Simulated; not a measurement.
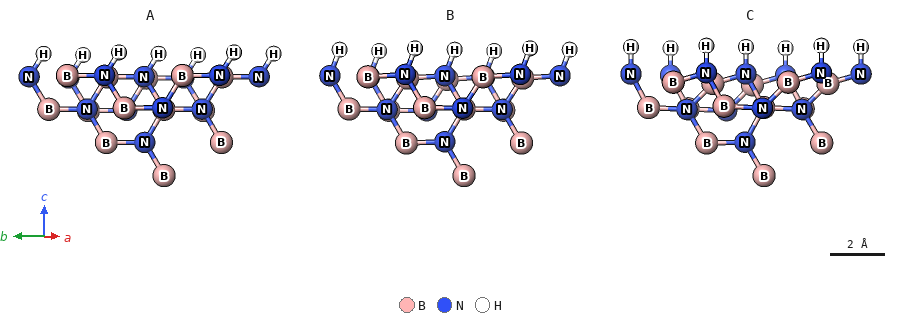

3 geometries from one constrained relaxation of a slab of composition B₆HN₆ (cut from the R3m phase), in shuffled order. Style: ball-and-stick. Shown: the atoms within 5.0 Å of the atom that moves most (axes of the 2 × 2 repeat of the cell, outlined in the plane, without the vacuum), from a free direction.

Case: H put at a top N site. The slab is the (1 1 0) face of BN with H on it. 6 atoms are held fixed.

Level of theory: DFT PBEsol, scalar-relativistic, plane waves, PAW. Set-up: plane-wave cutoff 420 eV; k-point mesh 8 × 7 × 1; occupations gaussian; smearing width 0.05 eV; collinear spin; dipole correction; atoms relaxed in a fixed cell; force threshold 0.03 eV/Å; at most 70 steps.

### Order the frames from highest to lowest energy.

C, B, A. They are steps 0, 2, 5, at +1.593 eV per cell of the calculation, +0.153 eV per cell of the calculation relative to the last. Over 5 geometry steps the energy falls by 1.593 eV per cell of the calculation. Largest force component left free by the constraints: 6.1 eV/Å at the start, 0.022 eV/Å at the end. The largest move is that of the H atom, 0.54 Å at 62° to the normal (−c side). By element the largest moves are H 0.54 Å, B 0.34 Å, N 0.12 Å. The lattice vectors keep their values. Some distances before and after: B–B 2.117 → 2.469 Å, B–N 1.301 → 1.401 Å, B–N 1.379 → 1.428 Å, B–N 1.486 → 1.444 Å. Among the angles between lasting bonds that change: B–N–H 152.3° → 116.6°, N–B–N 150.8° → 121.9°, B–N–B 101.7° → 120.8°. Cost: 11 min on 1 thread of Intel(R) Xeon(R) Platinum 8375C CPU @ 2.90GHz (Ice Lake), on a shared host, peak memory 1 GiB.

Limits of the set-up: the periodic images lie only 3.8 Å apart, so the values are limited by the cell's size.
